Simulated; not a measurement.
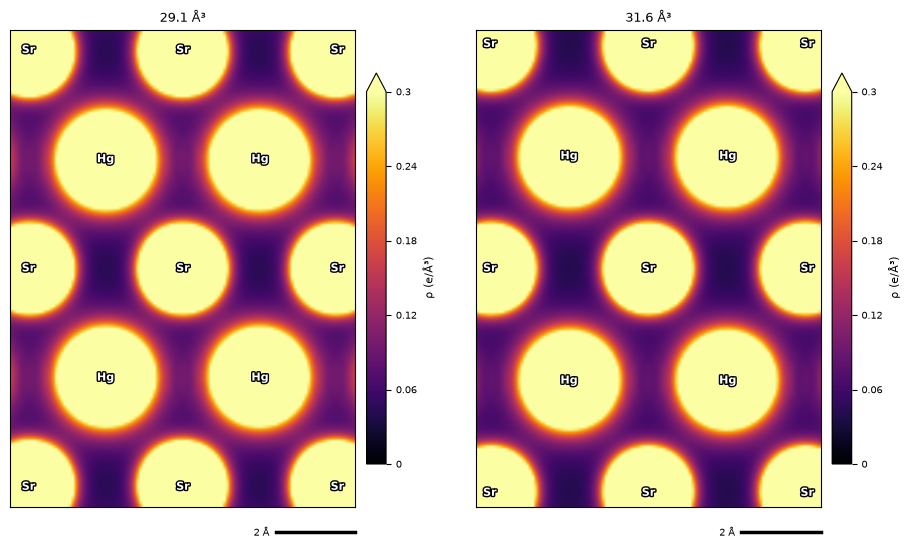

SrHg. The valence charge density (pseudo) of cells scaled evenly to different volumes (given per atom above each panel), on the (11̄0) plane of each (indices in the axes of the cell below), at one length scale and on one colour scale.

Level of theory: DFT, PBEsol, PAW with the program's default frozen-core files, scalar-relativistic.

The largest cell:

```
CELL_PARAMETERS angstrom
3.98119 0.00000 0.00000
0.00000 3.98119 0.00000
0.00000 0.00000 3.98119
ATOMIC_POSITIONS crystal
Sr 0.50000 0.50000 0.50000
Hg 0.00000 0.00000 0.00000
```

| volume (Å³/atom) | Sr–Hg contact in the plane (Å) | ρ at its midpoint (e/Å³) | pressure (GPa) | 
| --- | --- | --- | --- |
| 29.08 | 3.355 | 0.116 | 1.2 | 
| 30.31 | 3.402 | ? | ? | 
| 31.55 | 3.448 | 0.101 | −1.5 | 

> What values belong in the row with question marks?

Over the known rows ln ρ falls by 1.49 per Å of Sr–Hg distance (the line through the two), which gives 0.108 e/Å³ at 3.402 Å; the calculation gives 0.108 e/Å³. For the pressure, a straight line in volume between the neighbouring rows gives −0.1 GPa; the calculation gives −0.3.

Time and hardware: 3 timed runs behind this (inputs of 2 atoms) took 5.2 to 5.5 s of wall time each, on one thread of Arm Neoverse V2. Launch command: `dft run input.yaml --threads 1 --pin off --max-ram 3072MiB --backend cpu --events-out ev --progress --plain --runs-dir out`. The hosts were shared, so the times are rough. The program was a development build.
